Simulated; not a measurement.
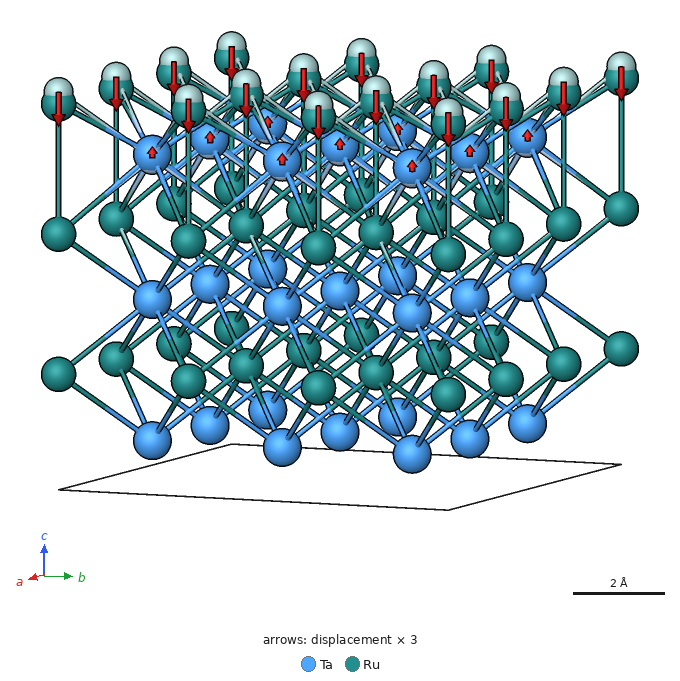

A constrained relaxation of a slab of composition TaRu (cut from the Pm-3m phase). The starting structure is drawn faded, the final one solid; red arrows show the displacements, 3 times their true length.

Style: ball-and-stick. Shown: the 3 × 3 repeat of the cell, outlined in the plane, without the vacuum, slightly off an axis.

Case: clean slab, lower half held. The slab is the (1 0 0) face of TaRu. 3 atoms are held fixed.

All numbers below come from an electronic-structure code, DFT PBEsol, scalar-relativistic, plane waves, PAW.

Input
```yaml
crystal:
  lattice:
    - [3.1398067957, 0.0, 0.0]
    - [0.0, 3.1398067957, 0.0]
    - [0.0, 0.0, 24.8495169893]
  atoms:
    - { symbol: Ta, position: [0.5, 0.5, 0.3420589625] }
    - { symbol: Ru, position: [0.0, 0.0, 0.4052353775] }
    - { symbol: Ta, position: [0.5, 0.5, 0.4684117925] }
    - { symbol: Ru, position: [0.0, 0.0, 0.5315882075] }
    - { symbol: Ta, position: [0.5, 0.5, 0.5947646225] }
    - { symbol: Ru, position: [0.0, 0.0, 0.6579410375] }
basis:
  ecutwfc: 420
kpoints:
  mp_grid: { grid: [9, 9, 1] }
hamiltonian:
  xc: pbesol
scf:
  occupations: { method: gaussian, width: 0.1 }
output:
  forces: true
  eigenvalues: true
relax:
  adjacent_minimum: "off"
  f_tol: 0.03
  max_steps: 70
  constraints: [{ sites: [0, 1, 2] }]
efield:
  axis: 3
  dipole_correction: true
```

**Which element moves most?**

Ruthenium: up to 0.26 Å, against 0.09 Å for tantalum.

**Describe the change and its energy.**

Ru6 moves most: 0.26 Å along the normal (−c). Largest moves by element: Ru 0.26 Å, Ta 0.09 Å. The cell stays as it was. Near-neighbour distances that change, for instance: Ru4–Ru6 3.140 → 2.899 Å, Ta5–Ru6 2.719 → 2.530 Å, Ta3–Ta5 3.140 → 3.233 Å, Ru4–Ta5 2.719 → 2.787 Å. Bond angles that change, for instance: Ta5–Ru6–Ta5 109.5° → 122.7°, Ta5–Ru6–Ta5 70.5° → 76.7°. After 3 accepted moves (5 points after the start) the energy has fallen by 0.552 eV per cell of the calculation. Largest force component left free by the constraints: 2.7 eV/Å at the start, 0.023 eV/Å at the end. The line search rejected the trial step at point 2 of the run, counted from 0. 1 step only repeated the SCF at the same geometry. The run took about 100 core-seconds on a shared host.

Hardware: one thread of Intel Xeon 6975P-C (Granite Rapids). The machine was shared, and the program was a development build.
